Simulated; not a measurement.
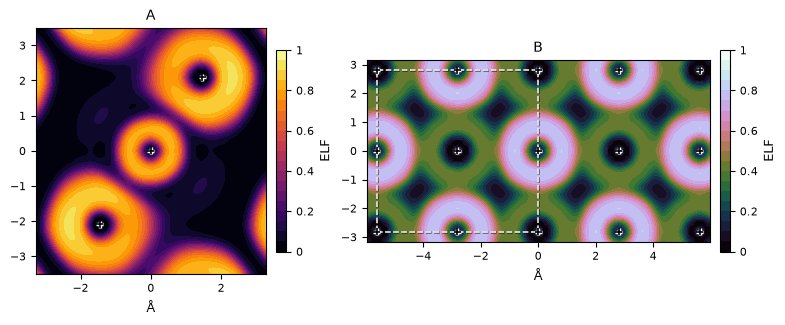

The electron localisation function of 2 systems, each on a plane through atoms (crosses mark nuclei in the plane).

All numbers below come from an electronic-structure code, DFT PBE+D3(BJ), scalar-relativistic, plane waves, PAW.

System 1: GeSe, the (010) plane of the conventional cell. Space group Fm-3m; a structure from a database of computed crystals, not necessarily the ambient phase.

```cif
data_structure
_symmetry_space_group_name_H-M 'P 1'
_symmetry_Int_Tables_number 1
_cell_length_a 5.6169
_cell_length_b 5.6169
_cell_length_c 5.6169
_cell_angle_alpha 90.000
_cell_angle_beta 90.000
_cell_angle_gamma 90.000
_cell_volume 177.21
loop_
_atom_site_label
_atom_site_type_symbol
_atom_site_fract_x
_atom_site_fract_y
_atom_site_fract_z
_atom_site_occupancy
Ge1 Ge 0.00000 0.50000 0.50000 1
Ge2 Ge 0.50000 0.00000 0.50000 1
Ge3 Ge 0.50000 0.50000 0.00000 1
Ge4 Ge 0.00000 0.00000 0.00000 1
Se1 Se 0.50000 0.00000 0.00000 1
Se2 Se 0.00000 0.50000 0.00000 1
Se3 Se 0.00000 0.00000 0.50000 1
Se4 Se 0.50000 0.50000 0.50000 1
```

System 2: ZrS$_{2}$, the (110) plane of the conventional cell. Space group P-3m1.

```
CELL_PARAMETERS angstrom
3.63000 0.00000 0.00000
-1.81500 3.14367 0.00000
0.00000 0.00000 5.85000
ATOMIC_POSITIONS crystal
Zr 0.00000 0.00000 0.00000
S 0.33333 0.66667 0.24920
S 0.66667 0.33333 0.75080
```

**Match each panel to its system.**

Panel A is system 2, ZrS$_{2}$: the plane holds Zr and S. Zr–S (2.55 Å): the ELF peaks at about 0.85 in the valence shell of S, 0.8 Å from its nucleus, and is about 0.40 at the midpoint. Panel B is system 1, GeSe: the plane holds Ge and Se. Ge–Se (2.81 Å): the ELF is about 0.50 at the midpoint.

Cost: of two timed runs behind this (PBE+D3(BJ) single point; inputs of 3 to 8 atoms), the shorter needed 17 s of wall time and the longer 72 s, on one thread of Intel Xeon at 2.5 GHz (Skylake/Cascade Lake). Launch command: `dft run input.yaml --threads 1 --pin off --max-ram 2560MiB --backend cpu --events-out ev --progress --plain --runs-dir out`. The hosts were shared, so the times are rough. The program was a development build.
